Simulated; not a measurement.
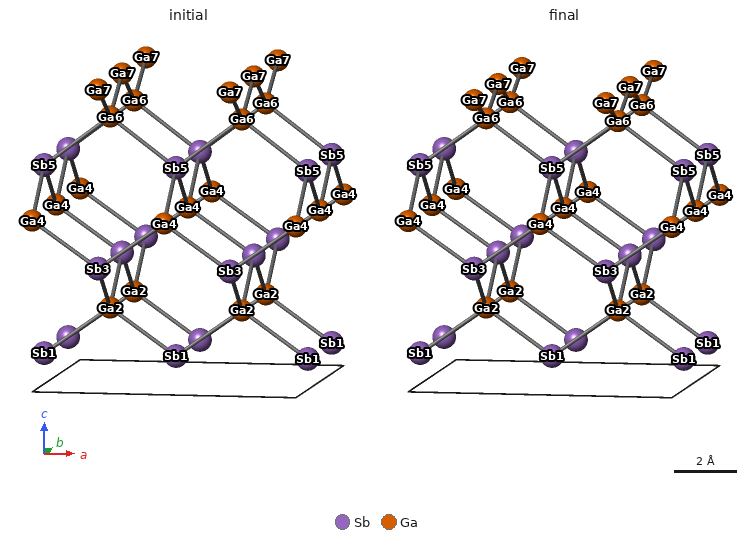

The structure of a slab of composition Ga4Sb3 (cut from the F-43m phase) before (left) and after (right) a constrained relaxation, at one scale.

A ball-and-stick model of the 2 × 2 repeat of the cell, outlined in the plane, without the vacuum, seen slightly off an axis.

Case: Ga put at a bridge Ga-Ga site. The slab is the (1 0 0) face of GaSb with Ga on it. 3 atoms are held fixed.

These are results of DFT PBEsol, scalar-relativistic, plane waves, PAW, not measurements.

The input:
```yaml
crystal:
  lattice:
    - [4.3212908977, 0.0, 0.0]
    - [0.0, 4.3212908977, 0.0]
    - [0.0, 0.0, 26.6390352431]
  atoms:
    - { symbol: Sb, position: [0.0, 0.5, 0.3190806245] }
    - { symbol: Ga, position: [0.5, 0.5, 0.3764328158] }
    - { symbol: Sb, position: [0.5, 0.0, 0.4337850073] }
    - { symbol: Ga, position: [0.0, 0.0, 0.4904864058] }
    - { symbol: Sb, position: [0.0, 0.5, 0.548649438] }
    - { symbol: Ga, position: [0.5, 0.5, 0.6094876654] }
    - { symbol: Ga, position: [0.5, 1.0, 0.652282008] }
basis:
  ecutwfc: 420
kpoints:
  mp_grid: { grid: [7, 7, 1] }
hamiltonian:
  xc: pbesol
scf:
  occupations: { method: gaussian, width: 0.1 }
output:
  forces: true
  eigenvalues: true
  write_density: true
  write_potential: true
  elf: true
  volumetric_format: npy
relax:
  adjacent_minimum: "off"
  f_tol: 0.03
  max_steps: 70
  constraints: [{ sites: [0, 1, 2] }]
efield:
  axis: 3
  dipole_correction: true
  ramp_width: 0.04
```

Command:
```bash
dft run input.yaml --threads 2 --pin off --max-ram 5120MiB --backend cpu --events-out ev --progress --plain --runs-dir out
```

Q: What changed between the two?

A: Over 4 geometry steps the energy falls by 0.114 eV per cell of the calculation. Largest force component left free by the constraints: 0.55 eV/Å at the start, 0.0046 eV/Å at the end. The atom that moves furthest is Ga7 (0.34 Å along the normal (−c)). Sb stays in place. The lattice vectors keep their values. Among the contacts that change: Ga6–Ga7 2.443 → 2.323 Å, Sb5–Ga6 2.701 → 2.667 Å, Ga4–Sb5 2.659 → 2.668 Å, Sb3–Ga4 2.636 → 2.628 Å. Bond angles that change, for instance: Ga7–Ga6–Ga7 124.4° → 136.9°, Sb5–Ga6–Ga7 106.3° → 102.4°.

Limits of the set-up: the periodic images lie only 4.3 Å apart, so the values are limited by the cell's size.

Time and hardware: the PBEsol relaxation behind this (7 atoms in its input) took 1.7 min of wall time on 2 threads of Intel Xeon Platinum 8488C (Sapphire Rapids), with a peak memory of 0.95 GiB. The host was shared, so the time is rough. The program was a development build.
